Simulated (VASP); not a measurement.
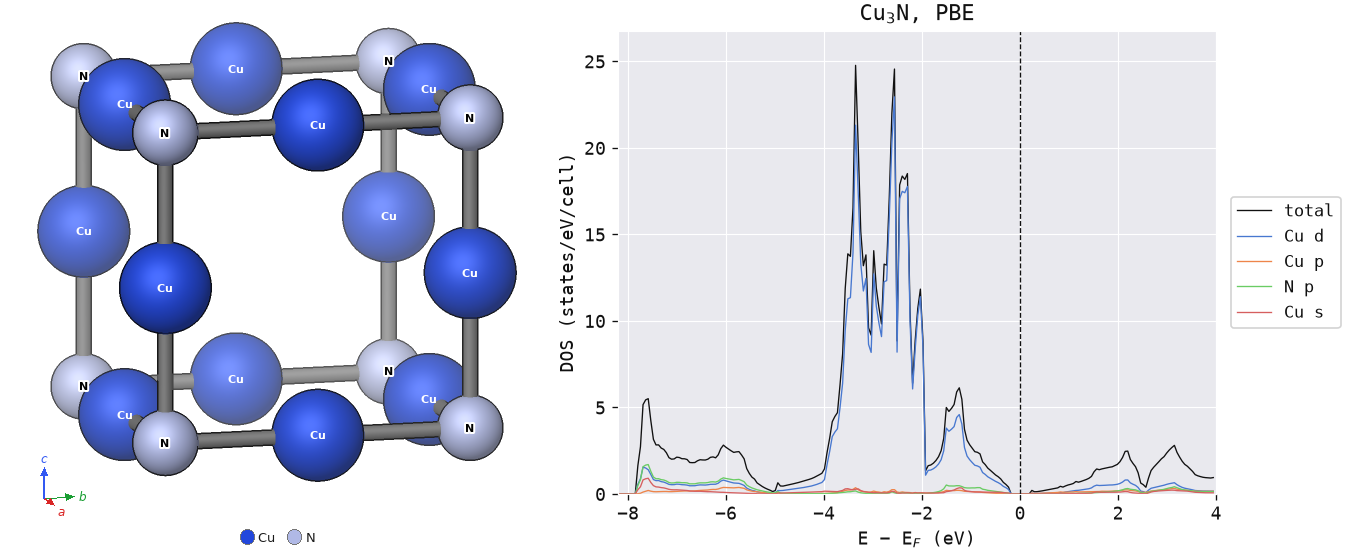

Density of states, beside the structure. Energies are counted from the Fermi level. The partial curves are projected inside the PAW spheres; the rest of the total lies in parts that aren't drawn and between the spheres.

The VASP input:

POSCAR:
```
Cu3N
1.0
    3.8140000000      0.0000000000      0.0000000000
    0.0000000000      3.8140000000      0.0000000000
    0.0000000000      0.0000000000      3.8140000000
Cu N
3 1
Direct
    0.5000000000      0.0000000000      0.0000000000
    0.0000000000      0.5000000000      0.0000000000
    0.0000000000      0.0000000000      0.5000000000
    0.0000000000      0.0000000000      0.0000000000
```

INCAR.step1:
```
ALGO = Normal
EDIFF = 1E-6
ENCUT = 520
GGA = PE
ISIF = 2
ISMEAR = -1
LASPH = T
LCHARG = T
LMAXMIX = 4
LREAL = F
LWAVE = F
NBANDS = 27
NELM = 100
PREC = Accurate
SIGMA = 0.08
```

KPOINTS.step1:
```
k-points
0
Gamma
  10 10 10
```

INCAR.step2:
```
ALGO = Normal
EDIFF = 1E-6
ENCUT = 520
GGA = PE
ICHARG = 11
ISIF = 2
ISMEAR = -5
LASPH = T
LCHARG = F
LMAXMIX = 4
LORBIT = 10
LREAL = F
LWAVE = F
NEDOS = 2001
NELM = 100
PREC = Accurate
SIGMA = 0.08
```

KPOINTS.step2:
```
k-points
0
Gamma
  15 15 15
```

System: Cu3N, space group Pm-3m (No. 221), 4 atoms in the cell.

Level of theory: PBE, VASP PAW PBE potentials, release 64 (Cu, N), no spin polarisation, no spin-orbit coupling, 10×10×10 k mesh in the self-consistent step, 520 eV cutoff, Fermi-Dirac smearing of 0.08 eV; code VASP 6.6.1.

> Metal or insulator, going by the density of states?

There is a gap; over the k points computed it is 0.42 eV.

> Which states form the top of the valence band?

By projected weight, the top eV of the valence band is Cu d (75 %) and N p (13 %).

The density of states was taken on a 15×15×15 mesh with the tetrahedron method. LDA, GGA and most meta-GGA functionals understate gaps.

Time and hardware: the VASP run behind this (4 atoms in its input) took 1.9 min (wall time) on one MPI rank of Intel Xeon Platinum 8375C (Ice Lake). The command was `mpirun -np 1 vasp_std > vasp.out`. The host was shared with other jobs.
